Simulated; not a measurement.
```
CELL_PARAMETERS angstrom
1.41864 0.00000 4.51737
0.00000 -7.26858 0.00000
1.66807 0.00000 -2.41857
ATOMIC_POSITIONS crystal
I 0.00000 0.50000 0.50000
I 0.50000 0.00000 0.50000
```

Space group C2/m; a cell that goes back to a database of computed crystals (as listed there, or changed since), not necessarily the ambient phase; computed without spin polarisation.

Level of theory: DFT PBE+D3(BJ), scalar-relativistic, plane waves, PAW.

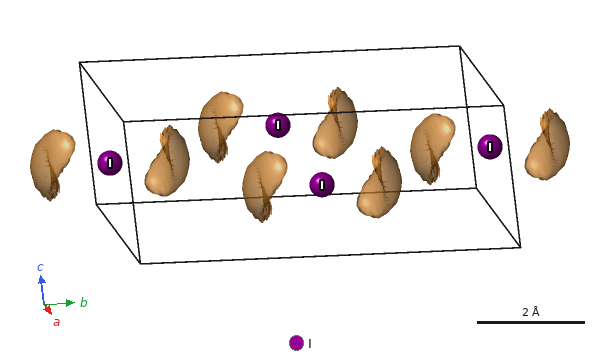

I. Isosurface of the electron localisation function at 0.8 (orange), seen slightly off an axis. Core shells and regions of very low density are left out.

In a PAW calculation such maps are meaningful between the atoms, not at the nuclei.

### Identify the bonds, lone pairs and shells in this picture.

At this value the surface marks out four lobes on I, pointing away from the bonds (lone pairs, which may merge into one lobe), counted in one cell of 2 atoms. Any copies at cell faces, edges or corners count once.

Values along some short contacts:
I–I (2.94 Å): the ELF is about 0.45 at the midpoint.

### Does the calculation give a band gap?

It is metallic or semimetallic at this level of theory: no gap opens.

Timing: a run of the PBE+D3(BJ) cell relaxation behind this needed 3.9 min of wall time on one thread of Arm Neoverse N1, with a peak memory of 0.66 GiB. The command was `dft run input.yaml --threads 1 --pin off --max-ram 2560MiB --backend cpu --events-out ev --progress --plain --runs-dir out`. The host was shared with other jobs. The program was a development build.
